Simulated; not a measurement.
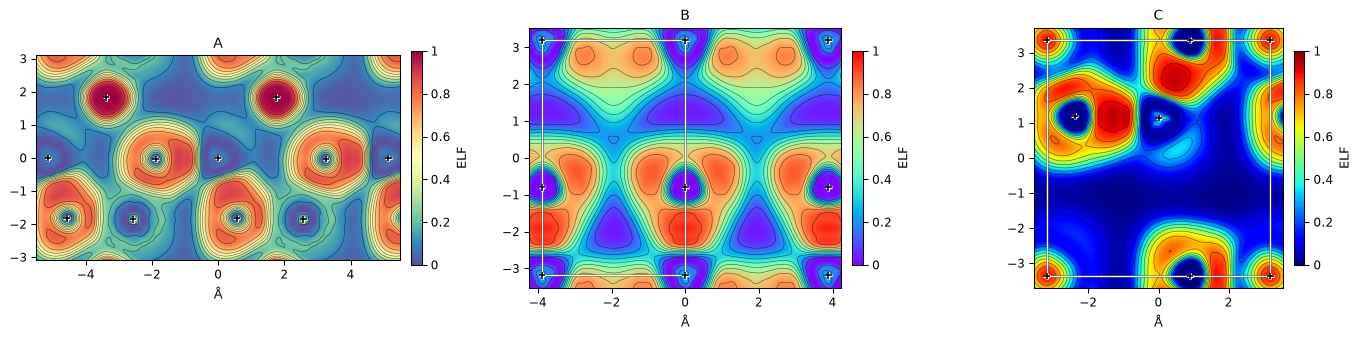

The electron localisation function of 3 systems, each on a plane through atoms (crosses mark nuclei in the plane).

These are results of an electronic-structure code, DFT PBE, scalar-relativistic, plane waves, PAW, not measurements.

System 1: Al5FeP6 (cell charge +1, with a compensating background) (cell with a defect), the (011̄) plane of the calculation cell. Spin-polarised.

```yaml
crystal:
  lattice:
    - [0.00000, 0.00000, -6.38084]
    - [0.00000, 6.73356, 0.00000]
    - [5.83143, -3.36678, 0.00000]
  atoms:
    - { symbol: Fe, position: [0.99979, 0.33333, 0.00000] }
    - { symbol: Al, position: [0.99270, 0.66667, 0.66667] }
    - { symbol: Al, position: [0.99270, 0.00000, 0.33333] }
    - { symbol: Al, position: [0.50290, 0.33333, 0.33109] }
    - { symbol: Al, position: [0.50290, 0.66442, 0.00000] }
    - { symbol: Al, position: [0.50290, 0.00224, 0.66891] }
    - { symbol: P, position: [0.64020, 0.33333, 0.00000] }
    - { symbol: P, position: [0.62098, 0.66667, 0.66667] }
    - { symbol: P, position: [0.62098, 0.00000, 0.33333] }
    - { symbol: P, position: [0.12465, 0.33333, 0.32178] }
    - { symbol: P, position: [0.12465, 0.65511, 0.00000] }
    - { symbol: P, position: [0.12465, 0.01155, 0.67822] }
```

System 2: AlP, the (010) plane of the conventional cell. Space group P6₃mc; a structure from a database of computed crystals, not necessarily the ambient phase.

System 3: Al3Ga3HN6 (cell with a defect), the (010) plane of the calculation cell. Spin-polarised.

> Match each panel to its system.

Panel A is system 3, Al3Ga3HN6: the plane holds Al, Ga, N and H. Al–N (1.91 Å): the ELF peaks at about 0.90 between the atoms (a polar covalent bond). Panel B is system 2, AlP: the plane holds Al and P. Al–P (2.39 Å): the ELF peaks at about 0.95 between the atoms, as expected for localised, covalent bonding. Panel C is system 1, Al5FeP6: the plane holds Fe, Al and P. Fe–P (2.29 Å): the ELF peaks at about 0.90 in the valence shell of P, 0.7 Å from its nucleus, and is about 0.60 at the midpoint.

Wall-clock times: PBE relaxation (2 runs, 12 to 13 atoms), 4.1 to 6.6 s each on 4 threads; PBE cell relaxation (4 atoms), 10 s on 2 threads. They ran on various Arm Neoverse and Intel Xeon processors. Launch command of the longest: `dft run input.yaml --threads 2 --pin off --max-ram 5120MiB --backend cpu --events-out ev --progress --plain --runs-dir out`. The times give a sense of scale, and aren't a controlled comparison. The hosts were shared, so the times are rough. The program was a development build.
